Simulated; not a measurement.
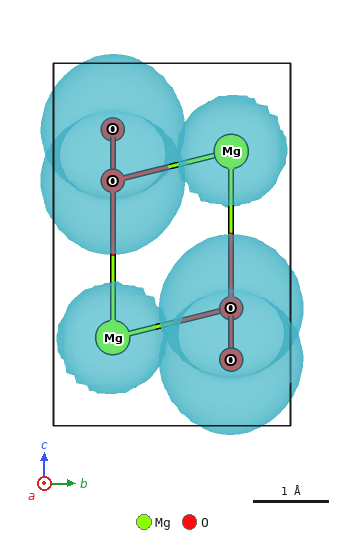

MgO2. Isosurface of the valence pseudo-density at 0.4 e/Å³ (cyan), seen along the a axis. Sticks mark near contacts.

Space group P2₁/m; a point of a scan over the structure, not its minimum; a structure from a database of computed crystals, not necessarily the ambient phase; not relaxed (largest force 0.4 eV/Å); PAW files of the earlier set (soft_1).

Computed with DFT PBEsol, scalar-relativistic, plane waves, PAW.

> How is the density connected at this value?

At this value the density breaks into separate islands; it holds about 85 % of the electrons treated as valence (semicore included). It bridges the sampled O–O (1.47 Å) contacts, where the density stays above the isovalue. It is pinched off along the sampled Mg–O (2.07 Å) and Mg–O (2.11 Å) contacts. On the grid the lowest density along these lines, outside the cores, is 1.8 e/Å³ (O–O, 1.47 Å), 0.3 e/Å³ (Mg–O, 2.07 Å) and 0.27 e/Å³ (Mg–O, 2.11 Å).

Run time: the PBEsol single point behind this (6 atoms in its input) took 19 s (wall time) on 2 threads of Arm Neoverse N1, with a peak memory of 0.47 GiB. The host was shared, and the program was a development build.
